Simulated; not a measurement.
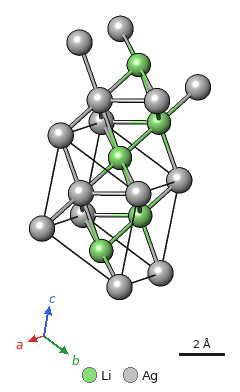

A crystal of LiAg (set up in I4_1/amd), before the relaxation. The picture is a ball-and-stick view of the cell of the calculation, repeated 1 × 1 × 2 with one cell outlined, seen slightly off an axis.

Theory: DFT PBEsol, scalar-relativistic, plane waves, PAW.

Input
```yaml
crystal:
  lattice:
    - [-2.3281368, 2.3281368, 3.02660183]
    - [2.3281368, -2.3281368, 3.02660183]
    - [2.3281368, 2.3281368, -3.02660183]
  atoms:
    - { symbol: Li, position: [0.25, 0.75, 0.5] }
    - { symbol: Li, position: [0.5, 0.5, 0.0] }
    - { symbol: Ag, position: [0.75, 0.25, 0.5] }
    - { symbol: Ag, position: [0.0, 0.0, 0.0] }
basis:
  ecutwfc: 420
kpoints:
  mp_grid: { grid: [12, 12, 12] }
hamiltonian:
  xc: pbesol
scf:
  occupations: { method: gaussian, width: 0.1 }
output:
  forces: true
  stress: true
  eigenvalues: true
relax:
  adjacent_minimum: "off"
  f_tol: 0.005
  max_steps: 80
  cell: { stress_tol: 0.05 }
```

**Where does the relaxation end?**

The atoms keep their places relative to the cell (all moves are under 0.005 Å). The volume changes by −2.5 %, with a = b = c 4.472 → 4.435 Å (−0.8 %). Some distances before and after: Li1–Li2 2.777 → 2.753 Å, Li1–Ag4 2.777 → 2.753 Å, Ag3–Ag4 2.777 → 2.753 Å, Li1–Ag3 3.027 → 3.004 Å. The space group stays I4_1/amd (No. 141). The energy falls by 1.8 meV per atom in 2 accepted moves (3 points after the start). All forces vanish by symmetry, so only the cell relaxes. The pressure goes from −1.31 to −0.02 GPa. At 1 point the geometry stayed and the basis and grid were re-selected for the new cell (energy shift of 0.1 meV per atom at most each time).

The end point in the same view:

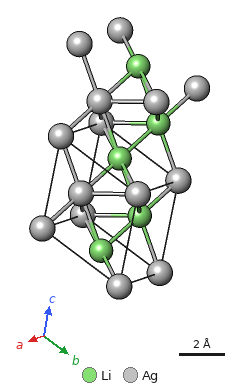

Cost: the PBEsol cell relaxation behind this (4 atoms in its input) took 48 s on one thread (processor not recorded). The program was a development build.
